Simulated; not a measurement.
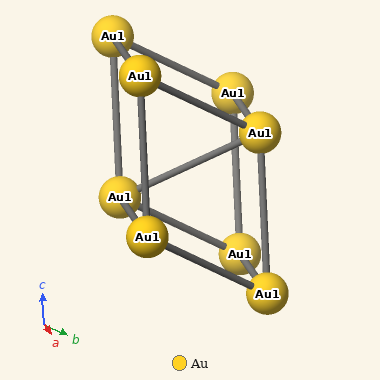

The system is Au (Im-3m, No. 229; 1 atom in the cell); the picture shows the reference structure. 
- The cell is strained homogeneously, by one strain along x and y and another along z, with fractional coordinates fixed (x, y and z along the cube axes).
- Coordinates scanned: (1) strain along x and y; (2) strain along z.
- The scan uses a 5 × 5 grid.
- Points are written as (first, second).
- Energies are in meV/atom, from the lowest grid point.
- The reference cell is the one listed in the database, not relaxed at this level.
- Method: DFT r2SCAN, scalar-relativistic, plane waves, PAW. Settings: cutoff 500 eV, k-mesh 20×20×20, gaussian smearing 0.15 eV, no spin polarisation.

Its coordinates:

```xyz
1
Lattice="-1.6573 1.6573 1.6573 1.6573 -1.6573 1.6573 1.6573 1.6573 -1.6573" Properties=species:S:1:pos:R:3 pbc="T T T"
Au    0.0000    0.0000    0.0000
```

Range: strain along x and y from −5.0 to 5.0 %; strain along z from −5.0 to 5.0 %.

What landscape does the calculation give?

Answer. The lowest grid point is at (−2.5 %, 2.5 %). Other grid points that lie below all their computed neighbours, which need not make them true minima: (0.0 %, −2.5 %) (0.49 meV/atom higher). The highest grid point, (5.0 %, 5.0 %), lies 213 meV/atom above the lowest.

| strain along z ↓, strain along x and y → | −5.0 | −2.5 | 0.0 | 2.5 | 5.0 |
| --- | --- | --- | --- | --- | --- |
| 5.0 | 1 | 7 | 51 | 122 | 213 |
| 2.5 | 15 | 0 | 27 | 84 | 165 |
| 0.0 | 41 | 2 | 9 | 52 | 120 |
| −2.5 | 82 | 15 | 0 | 26 | 79 |
| −5.0 | 138 | 41 | 2 | 6 | 44 |

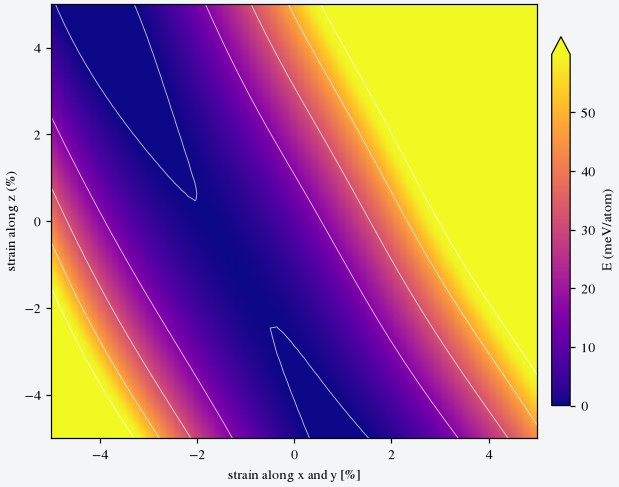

Drawn: a smooth colour map with a few white contour lines, one colour for all values above the top of the scale. Between grid points the surface is interpolated.
